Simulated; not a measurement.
# Geometry relaxation, with input and output: Ga2O3 (part 3 of 3)

Continued. System: Ga2O3 (C2/m, 10 atoms in the cell). Method: DFT, PBEsol, plane waves, PAW, no spin polarisation; cutoff 420 eV, 8×8×4 k-mesh, Fermi–Dirac smearing of 0.02 eV. The structure derives from a Materials Project entry. The geometry comes from this level: PBE.

Geometry of the input (Å; fractional positions):
```
6.2271  -1.5416  0.0062
6.2271  1.5416  0.0062
-1.3980  0.0000  5.7089
Ga 0.3415  0.3415  0.6858
Ga 0.6585  0.6585  0.3142
Ga 0.9101  0.9101  0.2053
Ga 0.0899  0.0899  0.7947
O  0.5040  0.5040  0.7433
O  0.4960  0.4960  0.2567
O  0.8263  0.8263  0.4357
O  0.1737  0.1737  0.5643
O  0.1635  0.1635  0.1092
O  0.8365  0.8365  0.8908
```

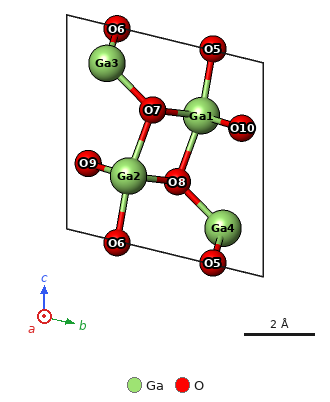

Fig. 1: The geometry at step 5 of the log (ball-and-stick view of the reduced cell, along the a axis; atoms are numbered from 1 in the order of the input).

## Output, continued
```
  k-point 2: bands = ["-10.6187", "-10.1540", "-9.7183", "-9.4407", "-9.2136", "-9.0619", "-4.9813", "-4.9768", "-4.9640", "-4.9504", "-4.8962", "-4.8869", "-4.7479", "-4.7139", "-4.7126", "-4.6422", "-4.6405", "-4.5961", "-4.5582", "-4.5559", "-4.5095", "-4.4577", "-4.4536", "-4.3779", "-4.2931", "-3.8798", "1.7925", "2.0201", "2.8550", "3.6303", "4.6874", "5.1957", "5.3757", "5.6703", "5.8884", "5.9052", "6.0127", "6.3548", "6.3835", "6.5135", "7.2654", "7.2862", "7.4258", "7.6283", "12.5431", "12.6786", "14.4986", "14.9758", "15.5119", "15.5812", "17.6077", "17.6837", "19.3656", "19.4672"]
  k-point 77: bands = ["-10.4890", "-10.0617", "-9.8885", "-9.5649", "-9.2569", "-8.9968", "-4.9900", "-4.9862", "-4.9844", "-4.9628", "-4.9151", "-4.9138", "-4.7843", "-4.7404", "-4.7265", "-4.7124", "-4.6425", "-4.6382", "-4.5761", "-4.5727", "-4.5077", "-4.4971", "-4.4518", "-4.4197", "-3.9125", "-3.7283", "2.2105", "2.4786", "2.6908", "3.2379", "4.2722", "4.7621", "4.9714", "5.2381", "5.5116", "5.7403", "6.1036", "6.6795", "7.0290", "7.2131", "7.2775", "7.3175", "7.3376", "7.9243", "12.9554", "13.0845", "14.0063", "14.3111", "14.7607", "15.3542", "17.5064", "17.9640", "19.4485", "19.8114"]
--- Relaxed structure (7 steps of the walk, 7 accepted, 2 SCFs on fresh bases) ---
  F+E_penalty+E_count = -18341.82720490 eV   max|allowed force component| = 1.505e-3 eV/Å   (the final SCF, on the basis selected at the relaxed cell)
  cell:  # Å, volume = 105.6064 Å³
    - [6.139132572745918, -1.523694133917191, 0.002879337733646671]
    - [6.139132572745918, 1.523694133917191, 0.0028793377336466786]
    - [-1.3812371452393668, 1.475083085502294e-17, 5.6442413253438435]
  atoms:
    - { symbol: Ga, position: [0.34122828496120444, 0.34122828496120444, 0.6855561422046025] }
    - { symbol: Ga, position: [0.6587717150387956, 0.6587717150387956, 0.31444385779539774] }
    - { symbol: Ga, position: [0.9095398493855293, 0.9095398493855293, 0.20477184009087723] }
    - { symbol: Ga, position: [0.0904601506144709, 0.0904601506144709, 0.7952281599091228] }
    - { symbol: O, position: [0.5037147968652205, 0.5037147968652205, 0.7439879764027097] }
    - { symbol: O, position: [0.49628520313477964, 0.49628520313477964, 0.25601202359729053] }
    - { symbol: O, position: [0.8267545534613089, 0.8267545534613089, 0.43721027676975377] }
    - { symbol: O, position: [0.17324544653869103, 0.17324544653869103, 0.5627897232302463] }
    - { symbol: O, position: [0.16523100897596266, 0.16523100897596266, 0.10950040101820044] }
    - { symbol: O, position: [0.8347689910240372, 0.8347689910240372, 0.8904995989817996] }
```

## File rho_z.tsv
```
# z_ang	rho[e/angstrom^3]
# format = dft-planar-average/11
# lattice	6.139132573	-1.523694134	0.002879338
# lattice	6.139132573	1.523694134	0.002879338
# lattice	-1.381237145	0.000000000	5.644241325
# sites	10
# site	31	3.242775749	0.000000000	3.871409332
# site	31	7.654252251	0.000000000	1.778590669
# site	31	10.884732959	0.000000000	1.161019427
# site	31	0.012295041	0.000000000	4.488980574
# site	8	5.157120005	0.000000000	4.202148412
# site	8	5.739907995	0.000000000	1.447851589
# site	8	9.547220543	0.000000000	2.472481323
# site	8	1.349807457	0.000000000	3.177518678
# site	8	1.877504117	0.000000000	0.618998200
# site	8	9.019523883	0.000000000	5.031001800
0.000000	2.602964e-1
0.145270	2.856258e-1
0.290539	3.533784e-1
0.435809	4.438034e-1
0.581079	5.392634e-1
0.726349	6.559317e-1
0.871618	8.589754e-1
1.016888	1.172158e0
1.162158	1.418562e0
1.307428	1.397606e0
1.452697	1.250028e0
1.597967	1.258503e0
1.743237	1.372736e0
1.888507	1.296966e0
2.033776	9.940252e-1
2.179046	7.141394e-1
2.324316	5.896674e-1
2.469586	5.621644e-1
2.614855	5.555278e-1
2.760125	5.459307e-1
2.905395	5.410331e-1
3.050665	5.459307e-1
3.195934	5.555278e-1
3.341204	5.621644e-1
3.486474	5.896674e-1
3.631744	7.141394e-1
3.777013	9.940252e-1
3.922283	1.296966e0
4.067553	1.372736e0
4.212822	1.258503e0
4.358092	1.250028e0
4.503362	1.397606e0
4.648632	1.418562e0
4.793901	1.172158e0
4.939171	8.589754e-1
5.084441	6.559317e-1
5.229711	5.392634e-1
5.374980	4.438034e-1
5.520250	3.533784e-1
5.665520	2.856258e-1
```

## File v_z.tsv
```
# z_ang	v_es[eV]	v_tot[eV]
# format = dft-planar-average/11
# xc	pbesol
# density_cutoff_ev	1680
# datasets	Ga=:simpson_from_first_knot:soft:shift=-1252651	O=:simpson_from_first_knot:soft:shift=-234619
# lattice	6.139132573	-1.523694134	0.002879338
# lattice	6.139132573	1.523694134	0.002879338
# lattice	-1.381237145	0.000000000	5.644241325
# sites	10
# site	31	3.242775749	0.000000000	3.871409332
# site	31	7.654252251	0.000000000	1.778590669
# site	31	10.884732959	0.000000000	1.161019427
# site	31	0.012295041	0.000000000	4.488980574
# site	8	5.157120005	0.000000000	4.202148412
# site	8	5.739907995	0.000000000	1.447851589
# site	8	9.547220543	0.000000000	2.472481323
# site	8	1.349807457	0.000000000	3.177518678
# site	8	1.877504117	0.000000000	0.618998200
# site	8	9.019523883	0.000000000	5.031001800
0.000000	1.128909e1	2.367781e0
0.145270	1.073726e1	1.738966e0
0.290539	9.431968e0	1.410672e-1
0.435809	7.884985e0	-1.885527e0
0.581079	6.444945e0	-3.921036e0
0.726349	5.348753e0	-5.654890e0
0.871618	4.207695e0	-7.379250e0
1.016888	2.953983e0	-9.086134e0
1.162158	1.993360e0	-1.034145e1
1.307428	1.423451e0	-1.107482e1
1.452697	1.096546e0	-1.143477e1
1.597967	1.267858e0	-1.117631e1
1.743237	2.144375e0	-1.010703e1
1.888507	3.233051e0	-8.783626e0
2.033776	4.253551e0	-7.479823e0
2.179046	5.199374e0	-6.203727e0
2.324316	5.712767e0	-5.362167e0
2.469586	6.236368e0	-4.578541e0
2.614855	6.785747e0	-3.847526e0
2.760125	7.057336e0	-3.537013e0
2.905395	7.175932e0	-3.464962e0
3.050665	7.057336e0	-3.537013e0
3.195934	6.785747e0	-3.847526e0
3.341204	6.236368e0	-4.578541e0
3.486474	5.712767e0	-5.362167e0
3.631744	5.199374e0	-6.203727e0
3.777013	4.253551e0	-7.479823e0
3.922283	3.233051e0	-8.783626e0
4.067553	2.144375e0	-1.010703e1
4.212822	1.267858e0	-1.117631e1
4.358092	1.096546e0	-1.143477e1
4.503362	1.423451e0	-1.107482e1
4.648632	1.993360e0	-1.034145e1
4.793901	2.953983e0	-9.086134e0
4.939171	4.207695e0	-7.379250e0
5.084441	5.348753e0	-5.654890e0
5.229711	6.444945e0	-3.921036e0
5.374980	7.884985e0	-1.885527e0
5.520250	9.431968e0	1.410672e-1
5.665520	1.073726e1	1.738966e0
```

## Trajectory as extended XYZ (Å, eV, eV/Å), 9 frames, from step=1 to step=9
```
10
Lattice="6.2271 -1.5416 0.0062 6.2271 1.5416 0.0062 -1.3980 0.0000 5.7089" Properties=species:S:1:pos:R:3:forces:R:3 step=1 energy=-18341.74619 pressure_GPa=-6.45
Ga    3.2943    0.0000    3.9196   -0.0012   0.0000   0.0119
Ga    7.7619    0.0000    1.8018    0.0012   0.0000  -0.0119
Ga   11.0472    0.0000    1.1832    0.0496   0.0000  -0.0041
Ga    0.0089    0.0000    4.5382   -0.0496   0.0000   0.0041
O     5.2374    0.0000    4.2498    0.0506   0.0000   0.0262
O     5.8187    0.0000    1.4716   -0.0506   0.0000  -0.0262
O     9.6819    0.0000    2.4975   -0.0366   0.0000   0.0087
O     1.3743    0.0000    3.2239    0.0366   0.0000  -0.0087
O     1.8837    0.0000    0.6255   -0.1133   0.0000   0.0301
O     9.1725    0.0000    5.0959    0.1133   0.0000  -0.0301
10
Lattice="6.1768 -1.5322 0.0088 6.1768 1.5322 0.0088 -1.3843 0.0000 5.6594" Properties=species:S:1:pos:R:3:forces:R:3 step=2 energy=-18341.82425 pressure_GPa=-2.58
Ga    3.2635    0.0000    3.8888    0.0102   0.0000  -0.0176
Ga    7.7058    0.0000    1.7881   -0.0102   0.0000   0.0176
Ga   10.9594    0.0000    1.1780   -0.0104   0.0000  -0.0030
Ga    0.0099    0.0000    4.4989    0.0104   0.0000   0.0030
O     5.1925    0.0000    4.2148    0.0061   0.0000   0.0387
O     5.7768    0.0000    1.4621   -0.0061   0.0000  -0.0387
O     9.6064    0.0000    2.4870    0.0050   0.0000  -0.0165
O     1.3630    0.0000    3.1899   -0.0050   0.0000   0.0165
O     1.8866    0.0000    0.6209   -0.0825   0.0000  -0.0336
O     9.0828    0.0000    5.0560    0.0825   0.0000   0.0336
10
Lattice="6.1444 -1.5230 0.0072 6.1444 1.5230 0.0072 -1.3785 0.0000 5.6443" Properties=species:S:1:pos:R:3:forces:R:3 step=3 energy=-18341.84340 pressure_GPa=0.13
Ga    3.2442    0.0000    3.8764    0.0180   0.0000  -0.0085
Ga    7.6662    0.0000    1.7823   -0.0180   0.0000   0.0085
Ga   10.8992    0.0000    1.1701   -0.0251   0.0000  -0.0046
Ga    0.0112    0.0000    4.4886    0.0251   0.0000   0.0046
O     5.1612    0.0000    4.2071   -0.0123   0.0000  -0.0089
O     5.7491    0.0000    1.4517    0.0123   0.0000   0.0089
O     9.5571    0.0000    2.4788    0.0041   0.0000   0.0060
O     1.3532    0.0000    3.1799   -0.0041   0.0000  -0.0060
O     1.8801    0.0000    0.6178   -0.0069   0.0000  -0.0022
O     9.0302    0.0000    5.0409    0.0069   0.0000   0.0022
10
Lattice="6.1462 -1.5242 0.0054 6.1462 1.5242 0.0054 -1.3805 0.0000 5.6430" Properties=species:S:1:pos:R:3:forces:R:3 step=4 energy=-18341.84318 pressure_GPa=0.01
Ga    3.2459    0.0000    3.8733    0.0154   0.0000  -0.0036
Ga    7.6659    0.0000    1.7805   -0.0154   0.0000   0.0036
Ga   10.9008    0.0000    1.1670   -0.0088   0.0000  -0.0040
Ga    0.0110    0.0000    4.4868    0.0088   0.0000   0.0040
O     5.1633    0.0000    4.2024   -0.0073   0.0000   0.0009
O     5.7485    0.0000    1.4514    0.0073   0.0000  -0.0009
O     9.5584    0.0000    2.4751    0.0051   0.0000   0.0000
O     1.3534    0.0000    3.1787   -0.0051   0.0000   0.0000
O     1.8779    0.0000    0.6184   -0.0026   0.0000  -0.0087
O     9.0339    0.0000    5.0353    0.0026   0.0000   0.0087
10
Lattice="6.1446 -1.5242 0.0043 6.1446 1.5242 0.0043 -1.3811 0.0000 5.6450" Properties=species:S:1:pos:R:3:forces:R:3 step=5 energy=-18341.84321 pressure_GPa=-0.00
Ga    3.2477    0.0000    3.8724   -0.0153   0.0000   0.0032
Ga    7.6603    0.0000    1.7812    0.0153   0.0000  -0.0032
Ga   10.8958    0.0000    1.1642   -0.0093   0.0000  -0.0066
Ga    0.0122    0.0000    4.4894    0.0093   0.0000   0.0066
O     5.1626    0.0000    4.2039    0.0038   0.0000  -0.0010
O     5.7454    0.0000    1.4498   -0.0038   0.0000   0.0010
O     9.5561    0.0000    2.4750   -0.0016   0.0000  -0.0050
O     1.3519    0.0000    3.1787    0.0016   0.0000   0.0050
O     1.8775    0.0000    0.6194   -0.0038   0.0000  -0.0001
O     9.0305    0.0000    5.0343    0.0038   0.0000   0.0001
10
Lattice="6.1439 -1.5243 0.0039 6.1439 1.5243 0.0039 -1.3813 0.0000 5.6455" Properties=species:S:1:pos:R:3:forces:R:3 step=6 energy=-18341.84322 pressure_GPa=0.00
Ga    3.2463    0.0000    3.8728    0.0000   0.0000  -0.0010
Ga    7.6602    0.0000    1.7806    0.0000   0.0000   0.0010
Ga   10.8942    0.0000    1.1634   -0.0002   0.0000  -0.0004
Ga    0.0123    0.0000    4.4899    0.0002   0.0000   0.0004
O     5.1621    0.0000    4.2036   -0.0018   0.0000  -0.0001
O     5.7444    0.0000    1.4497    0.0018   0.0000   0.0001
O     9.5547    0.0000    2.4740   -0.0011   0.0000   0.0010
O     1.3518    0.0000    3.1793    0.0011   0.0000  -0.0010
O     1.8770    0.0000    0.6194    0.0001   0.0000   0.0003
O     9.0295    0.0000    5.0339   -0.0001   0.0000  -0.0003
10
Lattice="6.1439 -1.5243 0.0039 6.1439 1.5243 0.0039 -1.3813 0.0000 5.6455" Properties=species:S:1:pos:R:3:forces:R:3 step=7 energy=-18341.82706 pressure_GPa=-0.25
Ga    3.2463    0.0000    3.8728    0.0002   0.0000   0.0000
Ga    7.6602    0.0000    1.7806   -0.0002   0.0000   0.0000
Ga   10.8942    0.0000    1.1634   -0.0001   0.0000  -0.0001
Ga    0.0123    0.0000    4.4899    0.0001   0.0000   0.0001
O     5.1621    0.0000    4.2036   -0.0014   0.0000   0.0001
O     5.7444    0.0000    1.4497    0.0014   0.0000  -0.0001
O     9.5547    0.0000    2.4740    0.0001   0.0000   0.0000
O     1.3518    0.0000    3.1793   -0.0001   0.0000   0.0000
O     1.8770    0.0000    0.6194   -0.0004   0.0000   0.0002
O     9.0295    0.0000    5.0339    0.0004   0.0000  -0.0002
10
Lattice="6.1391 -1.5237 0.0029 6.1391 1.5237 0.0029 -1.3812 0.0000 5.6442" Properties=species:S:1:pos:R:3:forces:R:3 step=8 energy=-18341.82794 pressure_GPa=-0.01
Ga    3.2428    0.0000    3.8714   -0.0001   0.0000   0.0007
Ga    7.6543    0.0000    1.7786    0.0001   0.0000  -0.0007
Ga   10.8847    0.0000    1.1610   -0.0006   0.0000  -0.0014
Ga    0.0123    0.0000    4.4890    0.0006   0.0000   0.0014
O     5.1571    0.0000    4.2021    0.0010   0.0000   0.0006
O     5.7399    0.0000    1.4479   -0.0010   0.0000  -0.0006
O     9.5472    0.0000    2.4725    0.0011   0.0000  -0.0001
O     1.3498    0.0000    3.1775   -0.0011   0.0000   0.0001
O     1.8775    0.0000    0.6190   -0.0004   0.0000  -0.0008
O     9.0195    0.0000    5.0310    0.0004   0.0000   0.0008
10
Lattice="6.1391 -1.5237 0.0029 6.1391 1.5237 0.0029 -1.3812 0.0000 5.6442" Properties=species:S:1:pos:R:3:forces:R:3 step=9 energy=-18341.82721 pressure_GPa=-0.02
Ga    3.2428    0.0000    3.8714   -0.0002   0.0000   0.0008
Ga    7.6543    0.0000    1.7786    0.0002   0.0000  -0.0008
Ga   10.8847    0.0000    1.1610   -0.0008   0.0000  -0.0015
Ga    0.0123    0.0000    4.4890    0.0008   0.0000   0.0015
O     5.1571    0.0000    4.2021    0.0010   0.0000   0.0006
O     5.7399    0.0000    1.4479   -0.0010   0.0000  -0.0006
O     9.5472    0.0000    2.4725    0.0011   0.0000  -0.0002
O     1.3498    0.0000    3.1775   -0.0011   0.0000   0.0002
O     1.8775    0.0000    0.6190   -0.0005   0.0000  -0.0009
O     9.0195    0.0000    5.0310    0.0005   0.0000   0.0009
```

## Summary

```json
{"quantity": "outcome", "value": "converged"}
{"quantity": "space group (tolerance 0.01 Å)", "value": "C2/m (12)"}
{"quantity": "electrons treated", "value": "88"}
{"quantity": "free energy", "value": "−18341.8272 eV"}
{"quantity": "Fermi energy", "value": "9.070 eV"}
{"quantity": "gap on the k-point mesh", "value": "2.23 eV"}
{"quantity": "pressure", "value": "−0.02 GPa"}
{"quantity": "final volume", "value": "105.61 Å³"}
{"quantity": "largest force (length of the vector) at the end", "value": "0.002 eV/Å"}
{"quantity": "final cell", "value": "a = 6.325 Å, b = 6.325 Å, c = 5.811 Å, α = 103.31°, β = 103.31°, γ = 27.88°"}
{"quantity": "hardware", "value": "4 threads of AMD EPYC (Zen 3), 32 GiB of memory available, shared host"}
{"quantity": "wall time", "value": "51 s (CPU time 3.3 min)"}
{"quantity": "peak memory", "value": "0.76 GiB"}
```
